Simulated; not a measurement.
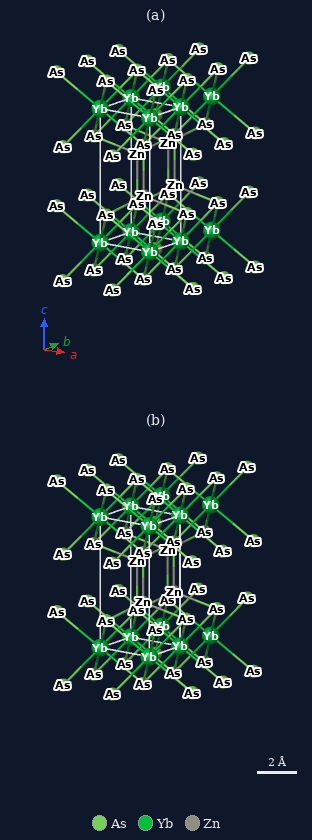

The structure of crystalline YbZn$_{2}$As$_{2}$ (set up in P-3m1) before (top) and after (bottom) a relaxation, at one scale.

Style: ball-and-stick. Shown: the cell of the calculation, repeated 1 × 2 × 1 with one cell outlined, slightly off an axis.

These are results of DFT r2SCAN, scalar-relativistic, plane waves, PAW, not measurements.

Input
```yaml
crystal:
  lattice:
    - [4.19751095, 0.0, 0.0]
    - [-2.09875547, 3.63515111, 0.0]
    - [0.0, 0.0, 6.98811979]
  atoms:
    - { symbol: As, position: [0.3333333333, 0.6666666667, 0.254904] }
    - { symbol: As, position: [0.6666666667, 0.3333333333, 0.745096] }
    - { symbol: Yb, position: [0.0, 0.0, 0.0] }
    - { symbol: Zn, position: [0.3333333333, 0.6666666667, 0.633612] }
    - { symbol: Zn, position: [0.6666666667, 0.3333333333, 0.366388] }
basis:
  ecutwfc: 500
kpoints:
  mp_grid: { grid: [9, 9, 6] }
hamiltonian:
  xc: r2scan
scf:
  occupations: { method: gaussian, width: 0.05 }
output:
  forces: true
  stress: true
  eigenvalues: true
  write_density: true
  write_potential: true
  elf: true
  volumetric_format: npy
relax:
  adjacent_minimum: "off"
  f_tol: 0.005
  max_steps: 80
  cell: { stress_tol: 0.05 }
```

Command:
```bash
dft run input.yaml --threads 8 --pin off --max-ram 14336MiB --backend cpu --events-out ev --progress --plain --runs-dir out
```

Summarise the run.

Answer. The energy falls by 49.2 meV per cell of the calculation in 4 accepted moves (5 points after the start). The largest force component goes from 0.18 to 0.0036 eV/Å. Pressure: −2.92 GPa at the start and −0.01 GPa at the end. The SCF was repeated once at an unchanged geometry on a basis and grid sized afresh for the cell, which shifted the energy by 0.8 meV per cell of the calculation at most. The largest moves relative to the cell, 0.008 Å, are those of Zn4 and Zn5. Zn5 goes along −c. Largest moves by element: Zn 0.008 Å, As 0.004 Å. Yb stays in place. The volume changes by −4.4 %, with a = b 4.198 → 4.155 Å (−1.0 %), c 6.988 → 6.815 Å (−2.5 %). Some distances before and after: As1–Zn4 2.646 → 2.585 Å, As1–Yb3 3.008 → 2.964 Å, As1–Zn5 2.546 → 2.513 Å. The space group stays P-3m1 (No. 164). The run took 38 s on 8 threads of Intel(R) Xeon(R) Platinum 8259CL CPU @ 2.50GHz (Skylake/Cascade Lake), on a shared host, peak memory 1.2 GiB.

Limits of the set-up: 4f states are treated without a Hubbard U.
